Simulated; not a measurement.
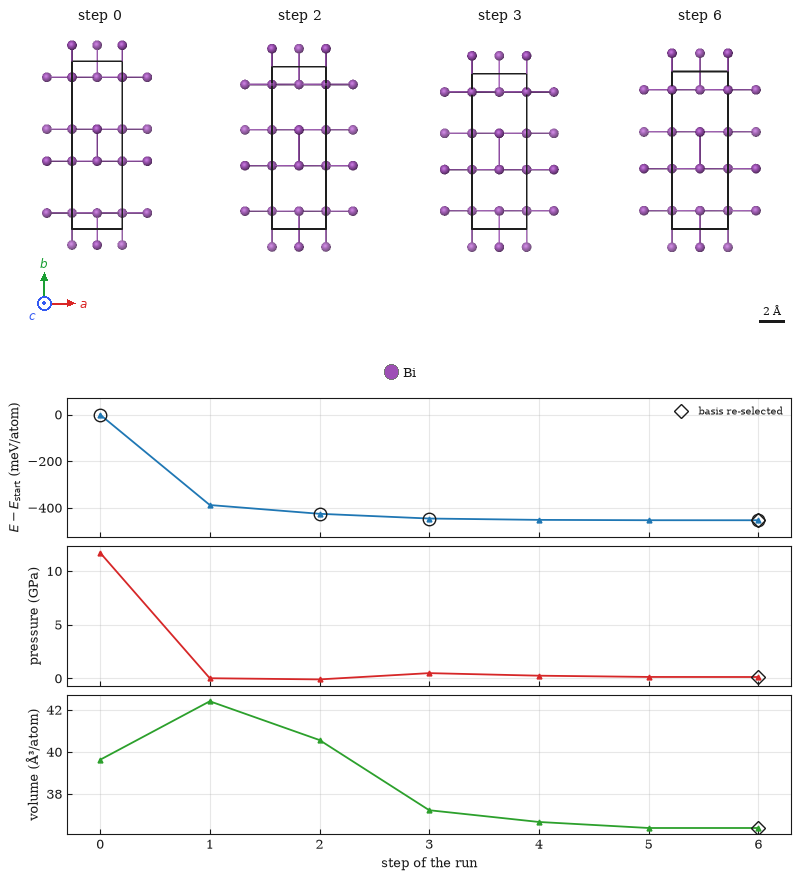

Frames of a relaxation of crystalline Bi (a generated structure, set up in Cmce) (coarse preliminary run), marked on the history of the run. A ball-and-stick model of the conventional cell (2 times the calculation's cell), seen along the c axis. Lengths and directions refer to the drawn axes.

Case: P → Bi on all its sites, cell and atoms relaxed.

The calculation used an electronic-structure code, DFT r2SCAN, scalar-relativistic, plane waves, PAW. Set-up: plane-wave cutoff 500 eV; k-point mesh 6 × 6 × 4; occupations gaussian; smearing width 0.1 eV; no spin polarisation; cell and atoms relaxed; force threshold 0.05 eV/Å; at most 60 steps.

Question: What happens along the run?

Answer: The largest moves relative to the cell, 0.35 Å, are those of Bi atoms. The volume changes by −8.2 %, with a 4.097 → 4.566 Å (+11.4 %), b 13.682 → 12.843 Å (−6.1 %), c 5.656 → 4.964 Å (−12.2 %). Some distances before and after: Bi–Bi 2.745 → 3.075 Å, Bi–Bi 2.796 → 3.019 Å. Among the angles between lasting bonds that change: Bi–Bi–Bi 103.8° → 95.4°. The space group stays Cmce (No. 64). Over 5 accepted moves (6 points after the start) the energy falls by 453 meV per atom. Largest force component: 2.6 eV/Å at the start, 0.011 eV/Å at the end. Pressure: 11.72 GPa at the start and 0.14 GPa at the end. At 1 point the geometry stayed and the basis and grid were re-selected for the new cell (energy shift of 0.2 meV per atom at most each time). Energy changes below include the shifts from bases selected anew. From step 0 to 2: Bi atoms move most (0.24 Å), volume +2.4 %, energy −425 meV per atom. From step 2 to 3: Bi atoms move most (0.10 Å), volume −8.2 %, energy −20.3 meV per atom. From step 3 to 6: Bi atoms move most (0.06 Å), volume −2.3 %, energy −7.4 meV per atom.

A run of the r2SCAN cell relaxation behind this (4 atoms in its input) needed 1.8 min of wall time on one thread of Intel Xeon 6975P-C (Granite Rapids), with a peak memory of 1.2 GiB. Command: `dft run input.yaml --threads 1 --pin off --max-ram 2560MiB --backend cpu --events-out ev --progress --plain --runs-dir out`. The host was shared, and the program was a development build.
